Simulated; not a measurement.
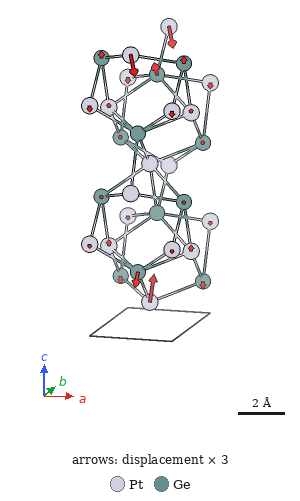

This is a relaxation of a slab of composition GePt (cut from the Pnma phase). The starting structure is drawn; red arrows show the displacements, magnified 3 times.

The picture is a ball-and-stick view of the cell of the calculation, outlined in the plane, without the vacuum (origin shifted), seen slightly off an axis.

The slab is the (0 0 1) face of GePt.

Theory: DFT PBE, scalar-relativistic, plane waves, PAW. (plane-wave cutoff 420 eV; k-point mesh 9 × 6 × 1; occupations gaussian; smearing width 0.1 eV; no spin polarisation; dipole correction; atoms relaxed in a fixed cell; force threshold 0.02 eV/Å; at most 60 steps)

Question: Which element moves most?

Answer: Platinum: up to 0.44 Å, against 0.26 Å for germanium.

Question: What happened in the run?

Answer: The energy falls by 1.143 eV per cell of the calculation in 4 accepted moves (5 points after the start). The largest force component goes from 1.7 to 0.016 eV/Å. The line search rejected the trial step at point 4 of the run, counted from 0. The largest moves relative to the structure's centre, 0.44 Å, are those of Pt atoms. Largest moves by element: Pt 0.44 Å, Ge 0.26 Å. The cell stays as it was. Some distances before and after: Ge–Pt 2.702 → 2.466 Å, Ge–Pt 2.702 → 2.898 Å, Ge–Pt 2.512 → 2.659 Å, Ge–Pt 2.678 → 2.589 Å. Bond angles that change, for instance: Ge–Pt–Ge 108.9° → 123.1°, Pt–Ge–Pt 119.9° → 108.7°, Pt–Ge–Pt 87.7° → 98.8°. The run took 3.9 min on 8 threads of Arm Neoverse V1 (shared host), peak memory 3.9 GiB.
